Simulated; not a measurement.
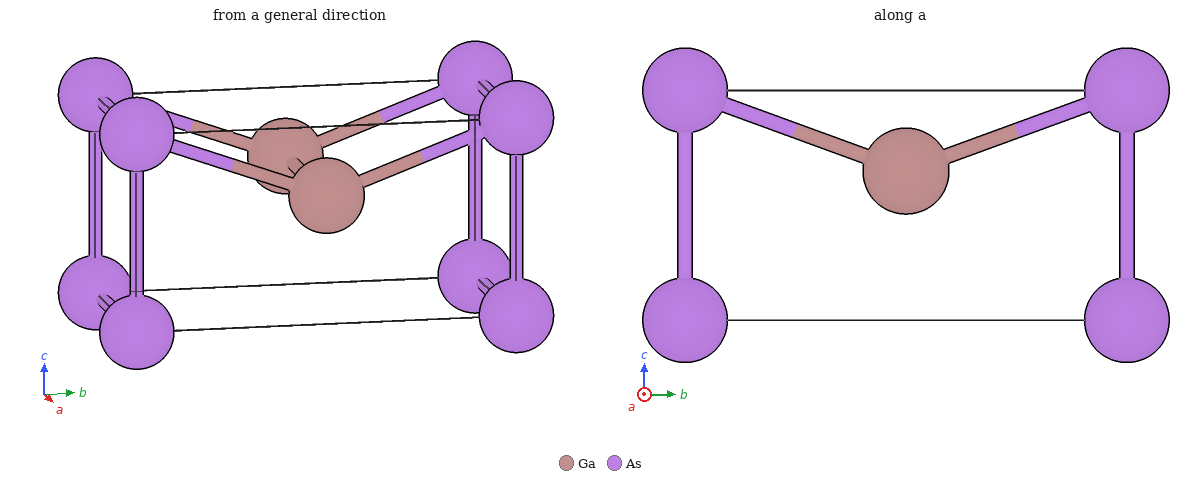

Ball-and-stick representation of a periodic structure, projected from a general direction and along the a axis. Atoms at the boundary of the conventional unit cell (the box) are drawn once for each face, edge or corner they touch.

The cell is given by a = 2.755 Å, b = 5.428 Å, c = 2.822 Å, α = 90.00°, β = 90.00°, γ = 90.00°.

Treated as bonds: As–As up to 2.82 Å, As–Ga up to 3.13 Å, Ga–Ga up to 3.17 Å (cut-off distances).

Question: Determine the stoichiometry.

Answer: GaAs. The cell holds 1 Ga, 1 As, counting shared atoms by their share.

Question: Space group?

Answer: Pmm2 (No. 25), with Ga on 1b and As on 1a.

Its origin is a structure listed in the Materials Project. The cell was then strained or its atoms displaced on purpose. A calculation with the program used it as input.

The PBE single point behind this (2 atoms in its input) took 56 s on one thread of AMD EPYC (Zen 3), with a peak memory of 0.69 GiB. The host was shared with other jobs. The program was a development build.
